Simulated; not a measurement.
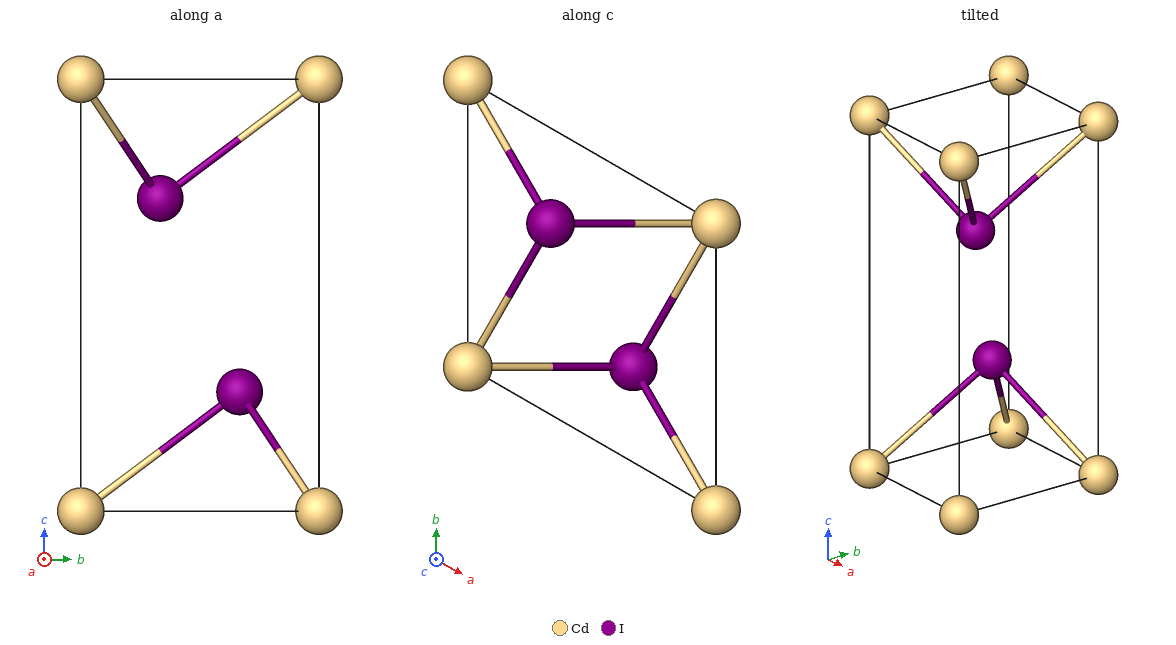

View along the a axis, along the c axis and slightly off an axis, drawn as a ball-and-stick model. The parallelepiped is the conventional unit cell.

The box has a = 4.49 Å, b = 4.49 Å, c = 7.06 Å, α = 90.00°, β = 90.00°, γ = 120.00°.

The bonds drawn are Cd–I up to 3.68 Å (cut-off distances).

Count the atoms and give the formula.

CdI2. The cell holds 1 Cd, 2 I, counting shared atoms by their share.

Give the space group.

P-3m1 (No. 164), with Cd on 1a and I on 2d.

What is the name of this structure type?

Cadmium iodide (CdI₂, 1T) type.

Give the coordination environment of I.

Each I has three Cd in a trigonal pyramidal arrangement at about 3.2 Å.

Describe the connectivity.

The contacts within bonding distance build CdI2 layers parallel to (001).

The model was built from a structure as deposited in the Crystallography Open Database. The cell was then strained or its atoms displaced on purpose. An electronic-structure calculation with the program was run on it.

At this level of theory the cell isn't at rest (forces up to 1.1 eV/Å), so its distances can differ from those at equilibrium, the more so the softer the solid.

Timing: the PBE single point behind this (3 atoms in its input) took 13 s on one thread (processor not recorded). Command: `dft run input.yaml --threads 1 --pin off --max-ram 1331MiB --backend cpu --events-out ev --progress --plain --runs-dir out`. The program was a development build.
